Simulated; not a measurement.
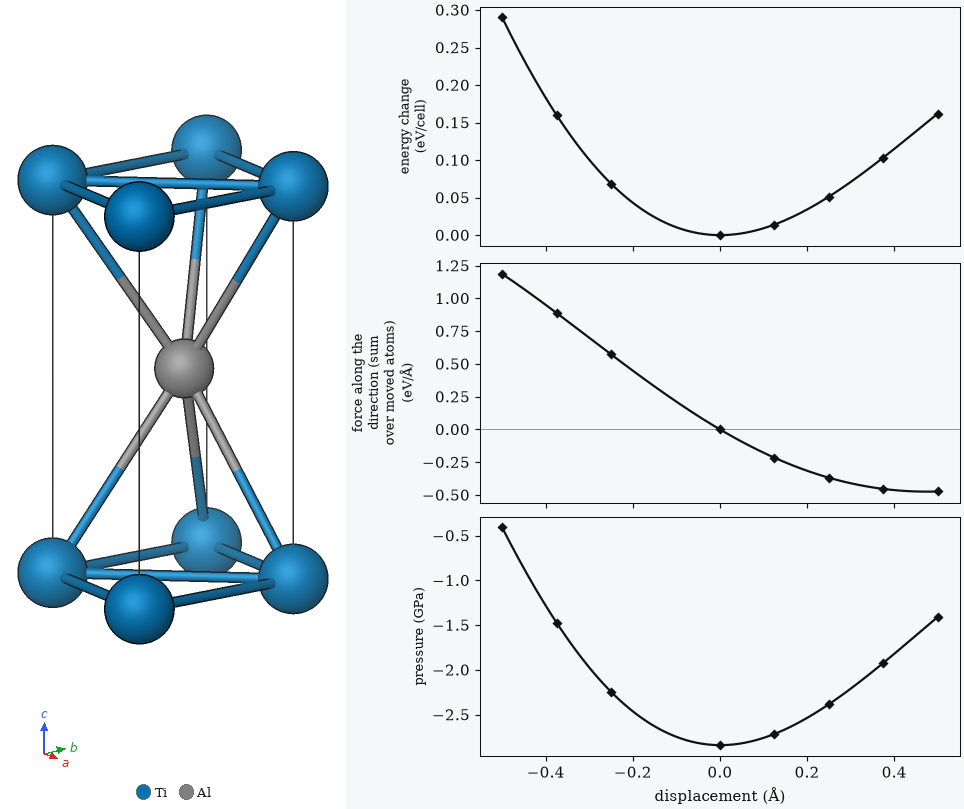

The plot gives the computed energy change, force along the direction (sum over moved atoms) and pressure against displacement for TiAl, space group P-6m2 (No. 187). The cell is drawn beside the plot.

Cell as given: a = 2.867 Å, b = 2.867 Å, c = 4.678 Å, α = 90.00°, β = 90.00°, γ = 120.00°; 2 atoms.

How it was computed, with an electronic-structure code: all atoms of one element of a crystal moved along a line, all else fixed, by plane-wave density functional theory with PAW datasets, free energies less that of the undisturbed cell, pressure positive in compression; scalar-relativistic. Level: PBEsol, no spin polarisation.

- wave cutoff: 420 eV
- k mesh: 18×18×10
- occupations: Gaussian
- smearing width: 0.15 eV
- k shift: (0, 0, 0) (mesh steps)
- start: as given
- moved element: Al
- direction: (0.7071, −0.7071, 0) (Cartesian unit vector)

Tabulate the plotted points.

| displacement (Å) | energy change (eV/cell) | force along the direction (sum over moved atoms) (eV/Å) | pressure (GPa) |
| --- | --- | --- | --- |
| −0.500 | 0.2901 | 1.19 | −0.409 |
| −0.375 | 0.1600 | 0.89 | −1.473 |
| −0.250 | 0.0686 | 0.57 | −2.245 |
| 0.000 | 0.0000 | 0.00 | −2.841 |
| 0.125 | 0.0141 | −0.22 | −2.716 |
| 0.250 | 0.0513 | −0.37 | −2.384 |
| 0.375 | 0.1034 | −0.45 | −1.922 |
| 0.500 | 0.1620 | −0.47 | −1.408 |

Caveats: reference crystal is not relaxed.

Timing: 8 of the runs behind this (PBEsol single point; inputs of 2 atoms) needed 21 to 91 s of wall time each (median 66 s), on one thread of Intel Xeon at 2.5 GHz (Skylake/Cascade Lake). Launch command: `dft run input.yaml --threads 1 --pin off --max-ram 2560MiB --backend cpu --events-out ev --progress --plain --runs-dir out`. The hosts were shared, and the program was a development build.
